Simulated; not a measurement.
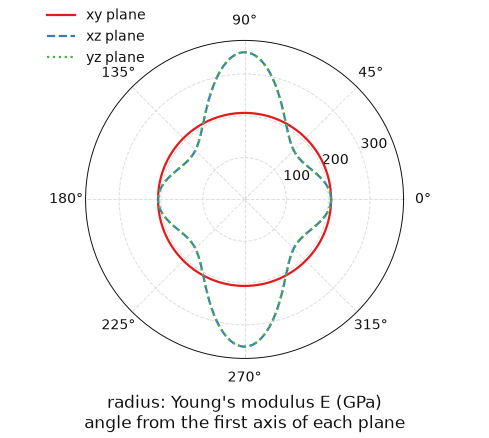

The plot gives the computed Young's modulus as a function of direction in the xy, xz and yz planes.

Method: elastic stress-strain coefficients at zero temperature from small strains of the given cell, Voigt order xx yy zz yz xz xy, Cartesian axes of the cell vectors; plane waves with PAW datasets, Γ-centred k mesh. Level: PBE, no spin polarisation.

For which of these solids was it computed?
A. CdS, P6_3mc (No. 186), 26.0 Å³/atom, ions relaxed
B. TaN, P6_3mc (No. 186), 13.1 Å³/atom, ions relaxed
C. TePb, Fm-3m (No. 225), 35.4 Å³/atom, ions relaxed

B, TaN: E along x, y, z: 207, 207, 352 GPa. The others give: CdS, E along x, y, z: 48.8, 48.8, 63.2 GPa; TePb, E along x, y, z: 104, 104, 104 GPa.

For TaN, limits of the calculation: metal sensitive to the k mesh.

Cost: of two of the runs behind this (PBE elastic-constant), the shorter took 13 s of wall time and the longer 6.7 min, on one thread of Intel Xeon 6975P-C (Granite Rapids) or Intel Xeon Platinum 8259CL (Skylake/Cascade Lake). Shared hosts; development build.
